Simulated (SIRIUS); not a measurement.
**A series of single points on TiAl**

System: TiAl (Pm-3m, 2 atoms in the cell).
Method: Kohn-Sham DFT of a periodic cell, PBE, dojo-sr-pbe-0.4.1-standard, no spin polarisation (SIRIUS 7.10.0).

The 7 runs differ only in the geometry, by an even scaling of the cell at fixed fractional positions. The structure derives from a Materials Project entry.

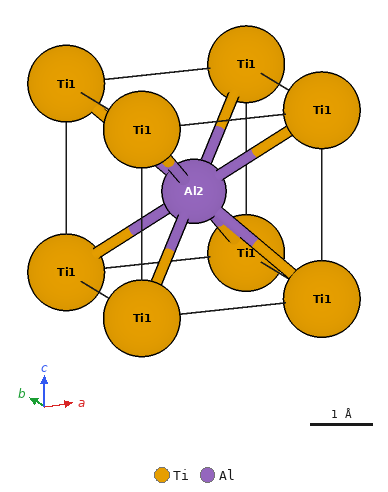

Figure 1. The structure of run 4 (ball-and-stick view of the cell of the calculation, seen slightly off an axis; atoms are numbered from 1 in the order of the input).

**Input of run 4**
```
{
  "control": {
    "processing_unit": "cpu",
    "verbosity": 2,
    "num_bands_to_print": 14,
    "print_forces": true,
    "print_stress": true
  },
  "parameters": {
    "electronic_structure_method": "pseudopotential",
    "xc_functionals": ["XC_GGA_X_PBE", "XC_GGA_C_PBE"],
    "gk_cutoff": 9.2,
    "pw_cutoff": 18.4,
    "ngridk": [8, 8, 8],
    "shiftk": [0, 0, 0],
    "smearing": "fermi_dirac",
    "smearing_width": 0.0018374661,
    "num_bands": 14,
    "num_mag_dims": 0,
    "num_dft_iter": 100,
    "energy_tol": 1e-08,
    "density_tol": 1e-06
  },
  "iterative_solver": {
    "type": "davidson",
    "min_tolerance": 1e-10
  },
  "mixer": {
    "type": "anderson",
    "beta": 0.7,
    "max_history": 8
  },
  "settings": {
    "tol_ne": 1e-10
  },
  "unit_cell": {
    "lattice_vectors": [
      [1.0, 0.0, 0.0],
      [0.0, 1.0, 0.0],
      [0.0, 0.0, 1.0]
    ],
    "lattice_vectors_scale": 6.0075602927,
    "atom_coordinate_units": "lattice",
    "atom_types": ["Ti", "Al"],
    "atom_files": {
      "Al": "Al.json",
      "Ti": "Ti.json"
    },
    "atoms": {
      "Ti": [
        [0.0, 0.0, 0.0]
      ],
      "Al": [
        [0.5, 0.5, 0.5]
      ]
    }
  }
}
```

Command:
```bash
upf_to_json Al.upf
upf_to_json Ti.upf
OMP_NUM_THREADS=1 sirius.scf --input=sirius.json --output=out.json --task=0
```

Lattice vectors (Å) and fractional positions of run 4:
```
   3.179064    0.000000    0.000000
   0.000000    3.179064    0.000000
   0.000000    0.000000    3.179064
Ti  0.000000  0.000000  0.000000
Al  0.500000  0.500000  0.500000
```

Run 6 has the same physical settings and fractional positions; its lattice vectors (Å) are:
```
   3.220899    0.000000    0.000000
   0.000000    3.220899    0.000000
   0.000000    0.000000    3.220899
```

**Results, with one run withheld**

```csv
run,volume per atom (Å³),"free energy per atom, from the lowest run given (meV)",pressure (GPa)
1,15.101,27.68,8.80
2,15.422,13.02,5.86
3,15.743,3.97,3.20
4,16.065,0.00,0.79
5,16.386,0.63,−1.40
6,16.707,?,?
7,17.028,14.00,−5.16
```

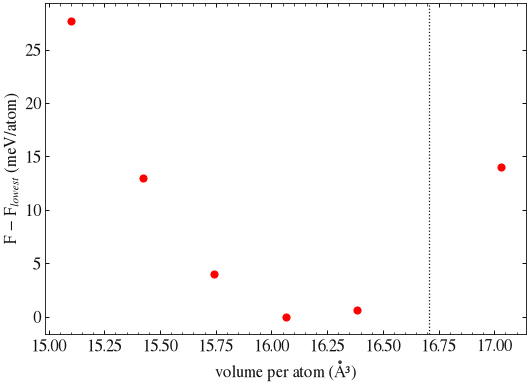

Figure 2. Free energy per atom of the runs given; the dotted line marks run 6.

Estimate the energy of run 6 from the others.

A cubic polynomial in V^(−2/3) (the Birch–Murnaghan form), fitted to the 6 runs given, misses them by under 0.01 meV per atom. With x = V^(−2/3) − 0.15791 Å⁻², it reads F = 1.005 + 1632.7 x + 5.1825e+05 x² − 10079 x³ (meV per atom). At run 6 it gives 5.43 meV per atom, and the run itself gives 5.43. The slope of the fit gives a pressure −dF/dV of −3.37 GPa there, and the run prints −3.37 GPa. The fit has its minimum at 16.178 Å³ per atom, where V d²F/dV² gives 112 GPa: the bulk modulus at this level, since symmetry fixes the shape and the positions.

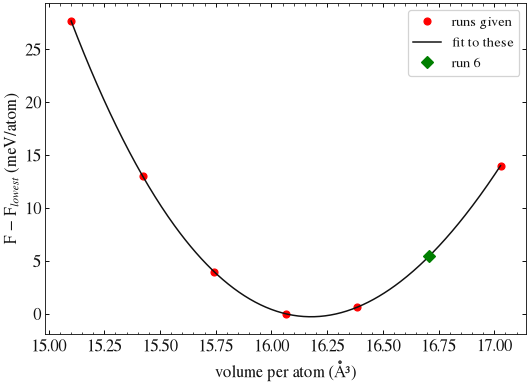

Figure 3. The fit and the withheld run.

**Some lines of the output (run 6)**
```
[...]
[find] Free energy (E-TS)             :     -61.69211079 (Ha),    -123.38422158 (Ry)
[find] Efermi                         :       0.40225919
[find] Total energy                   :     -61.69122213 (Ha),    -123.38244427 (Ry)
[find] Efermi                         :       0.40226969
[find] Efermi                         :       0.40226115
[find] Total energy                   :     -61.69122216 (Ha),    -123.38244432 (Ry)
[find] Efermi                         :       0.40225610
[find] Efermi                         :       0.40225568
[find] Total energy                   :     -61.69122216 (Ha),    -123.38244431 (Ry)
[find] Efermi                         :       0.40225669
[find] Efermi                         :       0.40225692
[find] Efermi                         :       0.40225698
[find] Efermi                         :       0.40225689
[find] Efermi                         :       0.40225709
```

Timing: 7 timed runs behind this (PBE single point; inputs of 2 atoms) took 43 to 49 s of wall time each (median 47 s), on one thread of Arm Neoverse V1. The hosts were shared, so the times are rough.
